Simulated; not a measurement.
Consider Ge₂Sb₂Te₅.

Input

```
crystal:
  lattice:
    - [4.2648321257, 0.0, 0.0]
    - [-2.1324160628, 3.6934529637, 0.0]
    - [0.0, 0.0, 17.999105]
  atoms:
    - { symbol: Ge, position: [0.0, 0.0, 0.332252] }
    - { symbol: Ge, position: [0.0, 0.0, 0.667748] }
    - { symbol: Sb, position: [0.33333333, 0.66666667, 0.112658] }
    - { symbol: Sb, position: [0.66666667, 0.33333333, 0.887342] }
    - { symbol: Te, position: [0.0, 0.0, 0.0] }
    - { symbol: Te, position: [0.33333333, 0.66666667, 0.790108] }
    - { symbol: Te, position: [0.66666667, 0.33333333, 0.209892] }
    - { symbol: Te, position: [0.33333333, 0.66666667, 0.411045] }
    - { symbol: Te, position: [0.66666667, 0.33333333, 0.588955] }
scf:
  occupations: { method: gaussian, width: 0.05 }
output:
  forces: true
  stress: true
  eigenvalues: true
  write_density: true
  write_potential: true
  elf: true
  volumetric_format: npy
hamiltonian:
  xc: pbe
  dispersion: d3bj
kpoints:
  mp_grid: { grid: [10, 10, 4] }
basis:
  ecutwfc: 420
relax:
  f_tol: 0.002
  max_steps: 100
  cell: { stress_tol: 0.02 }
```

Run with:

```sh
dft run input.yaml --threads 4 --pin off --max-ram 9216MiB --backend cpu --events-out ev --progress --plain --runs-dir out
```

Below, planes, directions and counts refer to the conventional cell (a = 4.23 Å, b = 4.23 Å, c = 17.45 Å, α = 90.00°, β = 90.00°, γ = 120.00°).

The fields are those of the run's last geometry, not of the input's.

Space group P-3m1; a cell that goes back to a database of computed crystals (as listed there, or changed since), not necessarily the ambient phase.

Computed with DFT PBE+D3(BJ), scalar-relativistic, plane waves, PAW.

### Predict the valence pseudo-density and electron localisation function between the atoms.

Ge–Te (2.83 Å): ρ is about 0.35 e/Å³ halfway; the ELF peaks at about 0.70 in the valence shell of Te, 1.3 Å from its nucleus, and is about 0.70 at the midpoint.
Sb–Te (2.99 Å): ρ is about 0.32 e/Å³ halfway; the ELF peaks at about 0.65 in the valence shell of Te, 1.3 Å from its nucleus, and is about 0.60 at the midpoint.
Sb–Te (3.15 Å): ρ at the midpoint is about 0.24 e/Å³; the ELF peaks at about 0.60 in the valence shell of Te, 1.3 Å from its nucleus, and is about 0.45 at the midpoint.

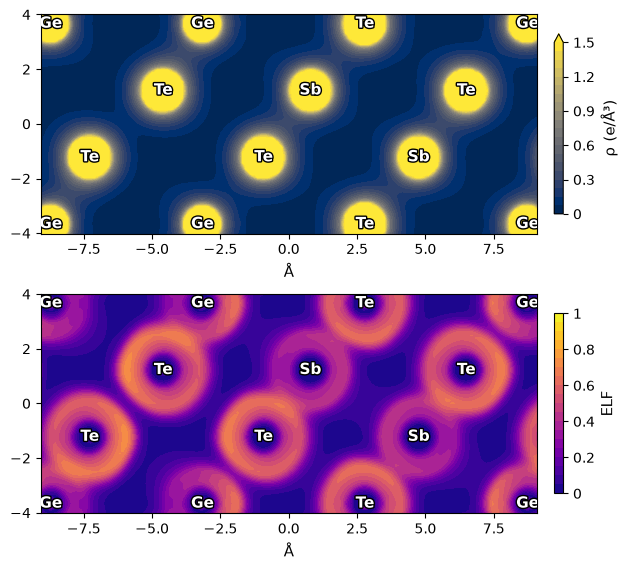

Computed valence pseudo-density and electron localisation function on the (110) plane of the conventional cell, in this order. 

Core electrons are frozen (PAW), and the valence fields are smoothed inside the atomic spheres.

Run time: the PBE+D3(BJ) cell relaxation behind this (9 atoms in its input) took 4 min of wall time on 4 threads of AMD EPYC (Zen 3), with a peak memory of 1.4 GiB. The host was shared with other jobs. The program was a development build.
